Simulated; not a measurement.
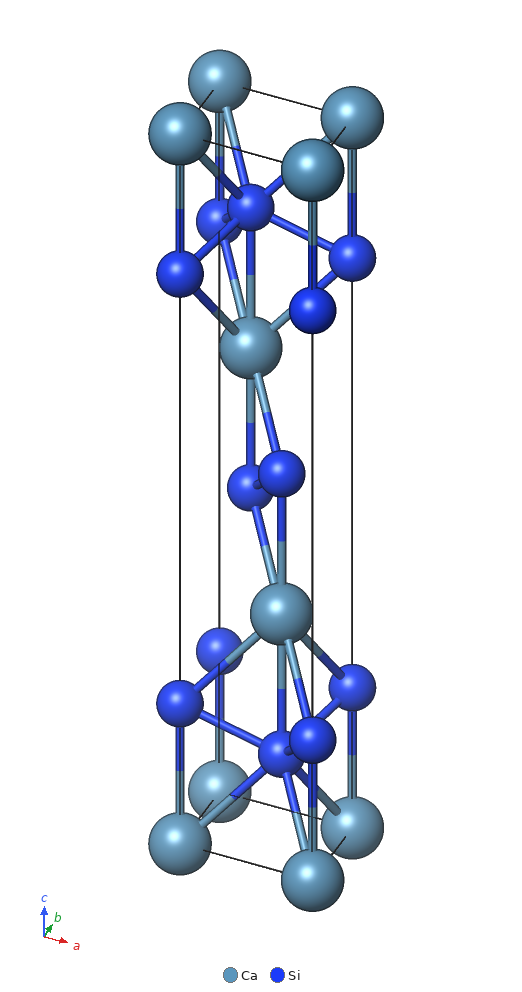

Crystal structure, ball-and-stick style, seen slightly off an axis. One conventional unit cell is outlined, and atoms on its boundary appear in each equivalent place.

CaSi2, space group R-3m (No. 166), a = 3.845 Å, b = 3.845 Å, c = 15.840 Å, α = 90.00°, β = 90.00°, γ = 120.00°. The model was built from a structure listed in the Materials Project. Earlier steps of the study may have refined or changed the cell and positions. It was run through an electronic-structure code as a DFT input.

This one geometry was computed with an electronic-structure code (DFT, plane waves, PAW) at three levels of theory: PBEsol, PBE and r2SCAN.

### Which level gives the highest pressure at this volume, and what does that say about its equilibrium volume?

Highest: PBE (0.0 GPa) and r2SCAN (-0.5 GPa), which points to the largest equilibrium volume. Lowest, with the smallest volume: PBEsol (-1.8 GPa). Levels within 0.5 GPa of each other can't be told apart.

### How does the band gap change with the level of theory?

All levels give a metal.

### Collect the results in a table.

| level | cutoff (eV) | k-mesh of the run's cell | gap (eV) | pressure (GPa) |
| --- | --- | --- | --- | --- |
| PBEsol | 420 | 12×12×12 | metal | -1.8 |
| PBE | 420 | 12×12×12 | metal | 0.0 |
| r2SCAN | 500 | 12×12×12 | metal | -0.5 |

Gaps are taken on the k-mesh, the band path or extra points of each run.

Wall times with 3 atoms in the input: PBEsol single point, 55 s on one thread of Arm Neoverse V2; PBE single point, 66 s on one thread of Arm Neoverse V1; r2SCAN single point, 87 s on one thread of Arm Neoverse V2. This isn't a like-for-like benchmark. The hosts were shared, so the times are rough. The program was a development build.
